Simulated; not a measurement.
Input of the run:

```
crystal:
  lattice:
    - [0.0, 3.9579375332, 4.3507976798]
    - [2.3322633091, 0.0, 4.3507976798]
    - [2.3322633091, 3.9579375332, 0.0]
  atoms:
    - { symbol: Al, position: [0.0788628326, 0.4211371674, 0.0788628326] }
    - { symbol: Al, position: [0.4211371674, 0.0788628326, 0.4211371674] }
    - { symbol: Al, position: [0.1711371674, 0.8288628326, 0.1711371674] }
    - { symbol: Al, position: [0.8288628326, 0.1711371674, 0.8288628326] }
    - { symbol: Ru, position: [0.75, 0.75, 0.75] }
    - { symbol: Ru, position: [0.5, 0.5, 0.5] }
basis:
  ecutwfc: 420
kpoints:
  mp_grid: { grid: [10, 10, 10] }
hamiltonian:
  xc: lda
scf:
  occupations: { method: gaussian, width: 0.01 }
  n_extra_bands: 24
output:
  eigenvalues: true
  optics: { e_range: [0, 14], sigma: 0.1, nscf_kmesh: { grid: [16, 16, 16] } }
checkpoint:
  read: start.run
  write: ck
  compress: false
  write_wavefunctions: false
  write_every: 100000
```

Command:
```bash
dft run input.yaml --threads 2 --pin off --max-ram 6144MiB --backend cpu --events-out ev --progress --plain --runs-dir out
```

What does the optical spectrum look like?

The smallest direct gap is 1.25 eV; Im ε reaches a twentieth of its peak at about 1.3 eV. The most prominent peaks of Im ε (xx) lie at 1.7 eV (31), 3.1 eV (25) and 4.2 eV (20). For yy they lie at 1.6 eV (18), 3.3 eV (22) and 5.0 eV (20). For zz they lie at 1.7 eV (36) and 5.0 eV (23). All three diagonal components differ: the response is biaxial. It absorbs visible light at this level: direct transitions start below the visible range, in the infrared (semilocal gaps are too small, so the true onset lies higher).

Independent particles: no excitons or local fields. Re ε holds only the bands summed; completed, the static electronic values are 23.57, 19.70 and 21.75.

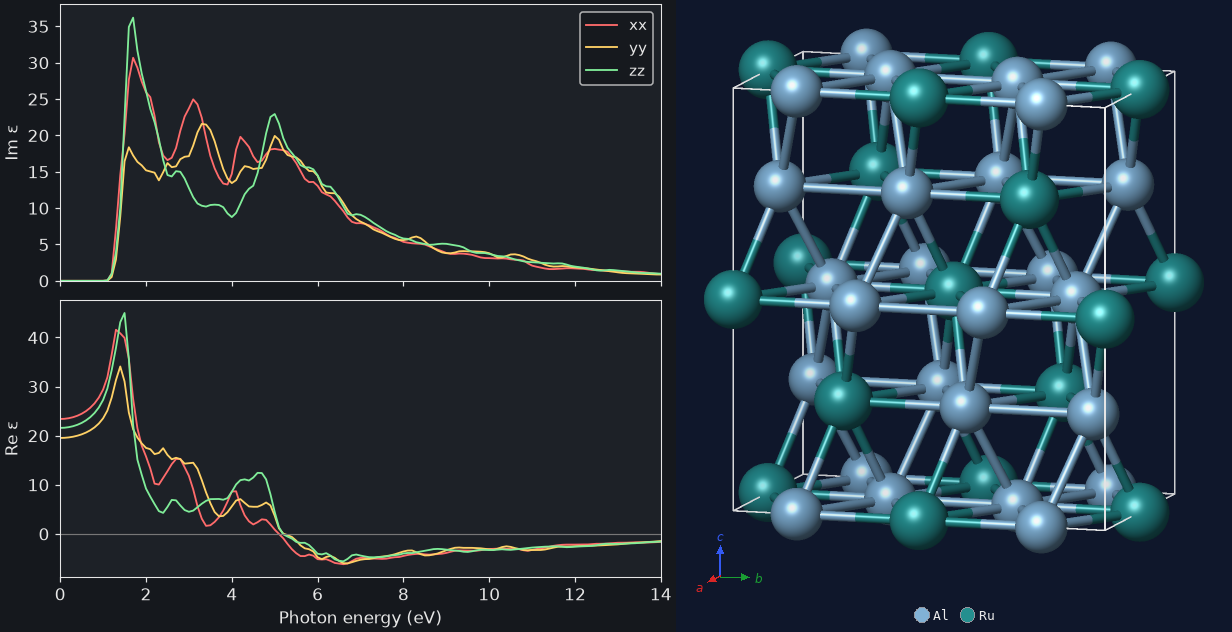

Imaginary and real parts of the dielectric function from interband transitions, 16×16×16 mesh, 0.1 eV broadening. The structure is drawn too.

Cost: the LDA single point behind this (6 atoms in its input) took 5.2 min (wall time) on 2 threads of Intel Xeon Platinum 8488C (Sapphire Rapids), with a peak memory of 4.8 GiB. The host was shared, so the time is rough. The program was a development build.
